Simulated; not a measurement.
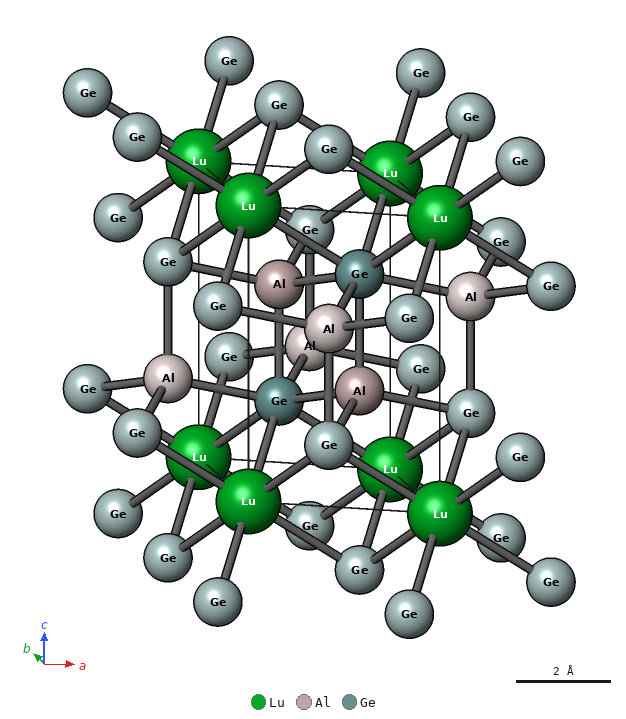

Shown here is a ball-and-stick view of the crystal, taken slightly off an axis. One conventional unit cell is framed, with atoms on its boundary repeated. The bonded neighbours beyond the faces are included, in fainter colours.

The lattice constants are a = 4.26 Å, b = 4.26 Å, c = 6.51 Å, α = 90.00°, β = 90.00°, γ = 120.00°.

Counted as bonded: Al–Ge up to 3.13 Å, Ge–Lu up to 3.73 Å (cut-off distances).

**Formula?**

LuAl$_{2}$Ge$_{2}$. The cell holds 1 Lu, 2 Al, 2 Ge, counting shared atoms by their share.

**Which prototype does it follow?**

CaAl₂Si₂ type.

**What is Al bonded to?**

Each Al has four Ge in a distorted tetrahedral arrangement at about 2.5 Å.

**What is the topology of the bonding, in broad terms?**

The bonds build a three-dimensional framework.

The initial geometry was a structure as deposited in the Crystallography Open Database. It was relaxed at fixed volume with the program, DFT r2SCAN, scalar-relativistic, plane waves, PAW.

Timing: the r2SCAN fixed-volume relaxation behind this (5 atoms in its input) took 19 s of wall time on 4 threads of Intel Xeon Platinum 8488C (Sapphire Rapids), with a peak memory of 0.83 GiB. The host was shared, and the program was a development build.
